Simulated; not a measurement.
# Calculations on Au

**1. Relaxation**

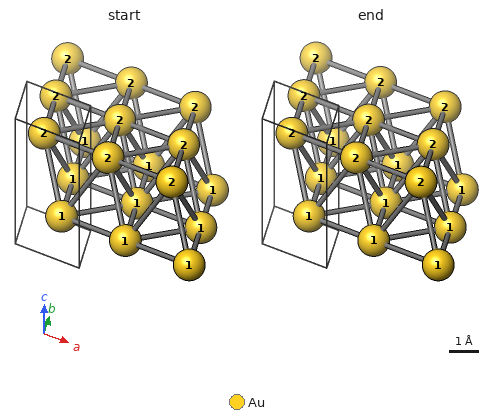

The structure of solid Au (set up in Cmcm) before (left) and after (right) a relaxation, at one scale.

The picture is a ball-and-stick view of the cell of the calculation, repeated 3 × 3 × 1 with one cell outlined, seen from a free direction.

These are results of DFT PBE, scalar-relativistic, plane waves, PAW, not measurements.

Input file:
```yaml
crystal:
  lattice:
    - [1.411309965, -2.555933025, 0.0]
    - [1.411309965, 2.555933025, 0.0]
    - [0.0, 0.0, 4.89316961]
  atoms:
    - { symbol: Au, position: [0.66532797, 0.33467203, 0.25] }
    - { symbol: Au, position: [0.33467203, 0.66532797, 0.75] }
basis:
  ecutwfc: 420
kpoints:
  mp_grid: { grid: [16, 16, 10] }
hamiltonian:
  xc: pbe
scf:
  occupations: { method: gaussian, width: 0.1 }
output:
  forces: true
  stress: true
  eigenvalues: true
relax:
  adjacent_minimum: "off"
  f_tol: 0.005
  max_steps: 80
  cell: { stress_tol: 0.05 }
```

Command:
```bash
dft run input.yaml --threads 1 --pin off --max-ram 2560MiB --backend cpu --events-out ev --progress --plain --runs-dir out
```

> What changed between the two?

After 2 accepted moves (4 points after the start) the energy has fallen by 9.0 meV per cell of the calculation. The largest force component goes from 0.015 to 0.0025 eV/Å. The pressure goes from 3.16 to −0.01 GPa. The line search rejected the trial step at point 1 of the run, counted from 0. The SCF was repeated once at an unchanged geometry on a basis and grid sized afresh for the cell, which shifted the energy by 0.2 meV per cell of the calculation at most. The largest moves relative to the cell, 0.007 Å, are those of Au1 and Au2. Au1 goes along [−1 1 0]. The drawn cell changes as follows: a = b 2.920 → 2.943 Å (+0.8 %), c 4.893 → 4.892 Å (0.0 %), γ 122.2° → 121.7°; the volume changes by +2.1 %. Among the contacts that change: Au1–Au1 2.823 → 2.865 Å, Au1–Au1 (another image) 2.920 → 2.943 Å, Au1–Au2 2.954 → 2.970 Å. The space group stays Cmcm (No. 63).

**2. Relaxation**

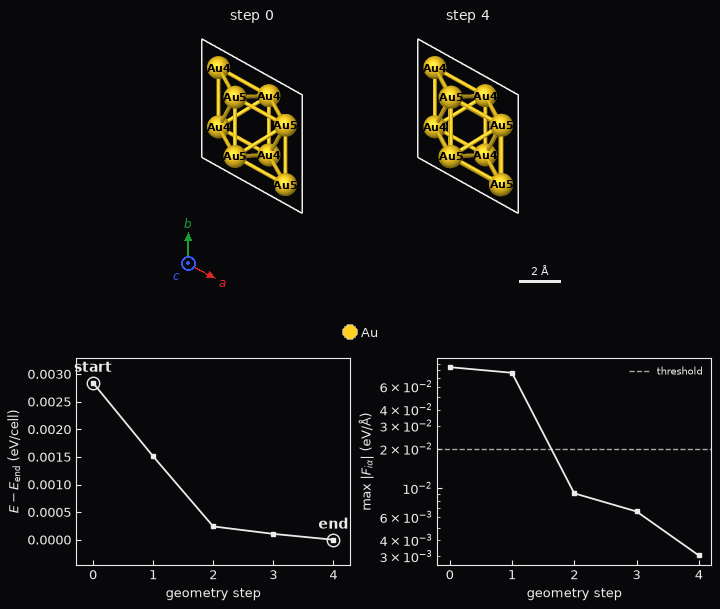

First and last geometry of a relaxation of a slab of composition Au (cut from the Cmcm phase), with the history of the run. The picture is a ball-and-stick view of the 2 × 2 repeat of the cell, outlined in the plane, without the vacuum, seen along the c axis.

Case: (0 0 1) slab, atoms relaxed. The slab is the (0 0 1) face of Au.

Theory: DFT PBE, scalar-relativistic, plane waves, PAW.

The input:
```yaml
crystal:
  lattice:
    - [2.8654213454, 0.0, 0.0]
    - [-1.4327106727, 2.5703810381, 0.0]
    - [0.0, 0.0, 24.7842657769]
  atoms:
    - { symbol: Au, position: [0.6639514438, 0.3279028875, 0.3026113449] }
    - { symbol: Au, position: [0.3360485562, 0.6720971125, 0.4013056725] }
    - { symbol: Au, position: [0.6639514438, 0.3279028875, 0.5] }
    - { symbol: Au, position: [0.3360485562, 0.6720971125, 0.5986943275] }
    - { symbol: Au, position: [0.6639514438, 0.3279028875, 0.6973886551] }
basis:
  ecutwfc: 420
kpoints:
  mp_grid: { grid: [14, 13, 1] }
hamiltonian:
  xc: pbe
scf:
  occupations: { method: gaussian, width: 0.1 }
output:
  forces: true
  eigenvalues: true
relax:
  adjacent_minimum: "off"
  f_tol: 0.02
  max_steps: 60
efield:
  axis: 3
  dipole_correction: true
  ramp_width: 0.04
```

Run as
```bash
dft run input.yaml --threads 1 --pin off --max-ram 2560MiB --backend cpu --events-out ev --progress --plain --runs-dir out
```

Read the history and describe the run.

It converged. Au3 moves most relative to the structure's centre: 0.052 Å within the plane. The lattice vectors keep their values. Some distances before and after: Au2–Au3 2.970 → 3.006 Å, Au2–Au3 (another image) 2.971 → 2.941 Å, Au1–Au2 2.970 → 2.998 Å. After 4 geometry steps the energy has fallen by 2.8 meV per cell of the calculation. The largest force component goes from 0.085 to 0.0031 eV/Å.

**3. A change**

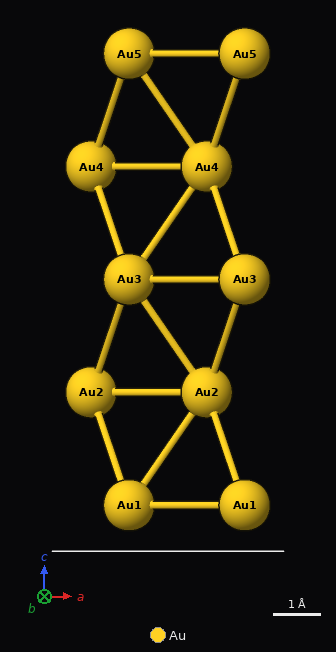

This is a (0 0 1) slab of Au as cut from the relaxed bulk. Style: ball-and-stick. Shown: the 2 × 2 repeat of the cell, outlined in the plane, without the vacuum, along the b axis.

Method: DFT PBE, scalar-relativistic, plane waves, PAW. Set-up: plane-wave cutoff 420 eV; occupations gaussian; smearing width 0.1 eV; no spin polarisation. The k-mesh is chosen for each cell (14×13×7, 14×13×1).

The variant: The atoms of the slab are relaxed at the bulk's in-plane cell.

What is the effect?

Answer. The surface energy (mean of the two faces) falls from 0.69 to 0.69 J/m². The top spacing, between the Au and Au planes, goes from 2.45 to 2.47 Å (+1.1 %), the bottom one (Au to Au) from 2.45 to 2.47 Å (+1.1 %). The cell stays as it was. The atom that moves furthest relative to the structure's centre is Au3 (0.052 Å within the plane). Some distances before and after: Au–Au 2.970 → 2.941 to 3.006 Å.

Wall time of the runs, where recorded: PBE single point (2 runs, 2 to 5 atoms), 33 to 61 s each; PBE cell relaxation (2 atoms), 92 s; PBE relaxation (5 atoms), 6.3 min. They ran on one thread of various Arm Neoverse and Intel Xeon processors. This isn't a like-for-like benchmark. The hosts were shared with other jobs. The program was a development build.
